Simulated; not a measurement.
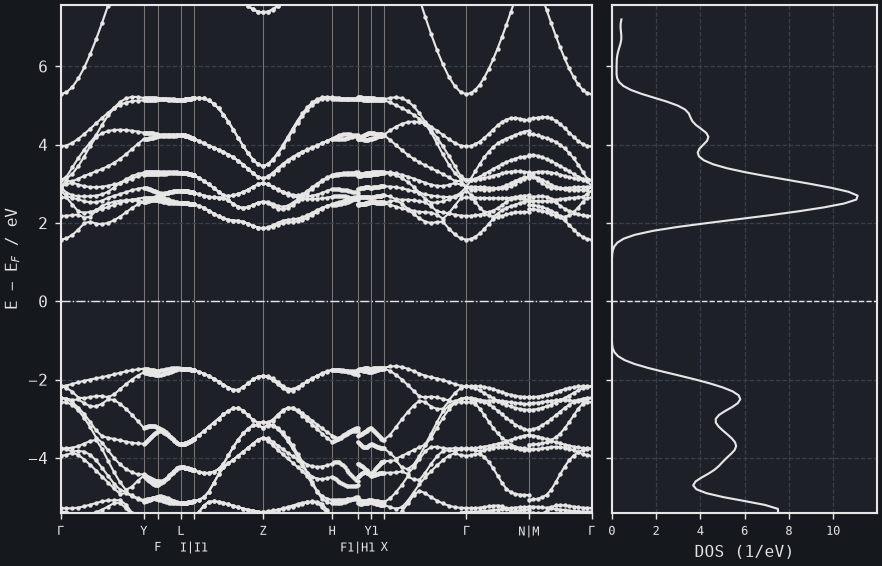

Band structure and density of states. Energies are counted from the Fermi level. The DOS curve is built from the levels of the k mesh with Gaussians 0.55 eV wide, which also blur the band edges; ripples of that width can come from the mesh.

Question: Which of these calculations gave it?
A. WC, space group P-6m2, 2 atoms in the cell (a = 2.907 Å, c = 2.837 Å (hexagonal axes)); LDA
B. TiO₂, space group C2/c (No. 15), 6 atoms in the primitive cell (a = 3.83 Å, b = 3.83 Å, c = 5.47 Å, α = 109.89°, β = 109.89°, γ = 90.01°); PBE+U
C. rocksalt InAs, space group Fm-3m (No. 225), 2 atoms in the primitive cell (cubic a = 5.755 Å); PBEsol

Answer: B. A wide-gap semiconductor or insulator. The gap along this path is 3.23 eV and indirect, from the valence-band top between X and Γ to the conduction-band bottom at Γ; the smallest direct gap is 3.74 eV, at Γ. At X the top valence band lies only 0.04 eV lower. The top valence band spans 0.8 eV and the lowest conduction band 1.0 eV. The direct gaps are 4.26 eV at Y, 4.21 eV at H and 4.23 eV at L.

Level of theory: PBE, Ti d U = 8 eV, built-in PAW, no spin polarisation, no spin-orbit coupling, 8×8×6 k mesh, 420 eV cutoff, Fermi-Dirac smearing of 0.05 eV.

The cell is at 5 GPa in this functional. The usual form of TiO2 is rutile or anatase. In reduced coordinates of the cell that was run, Y is (−0.461, −0.461, 0.081), F is (−0.502, −0.502, 0.253), L is (−0.5, −0.5, 0.5), I is (−0.579, −0.421, 0.5), I1 is (−0.421, 0.421, 0.5), Z is (0, 0, 0.5), H is (−0.42, −0.42, 0.909), F1 is (−0.498, −0.498, 0.747), H1 is (−0.58, 0.42, 0.091), Y1 is (−0.539, 0.461, −0.081), X is (−0.5, 0.5, 0), N is (−0.5, 0, 0) and M is (−0.5, 0, 0.5).

Run times: 3 timed runs behind this (inputs of 2 to 6 atoms) took 4.3 s to 1.7 min of wall time each, on 1 to 2 threads of various Arm Neoverse and Intel Xeon processors. Among them: LDA band structure (2 atoms), 4.3 s on 2 threads; PBE+U band structure (6 atoms), 17 s on 2 threads. Launch command of the longest: `dft run input.yaml --threads 1 --pin off --max-ram 3072MiB --backend cpu --events-out ev --progress --plain --runs-dir out`. The times give a sense of scale, and aren't a controlled comparison. The hosts were shared, so the times are rough. The program was a development build.
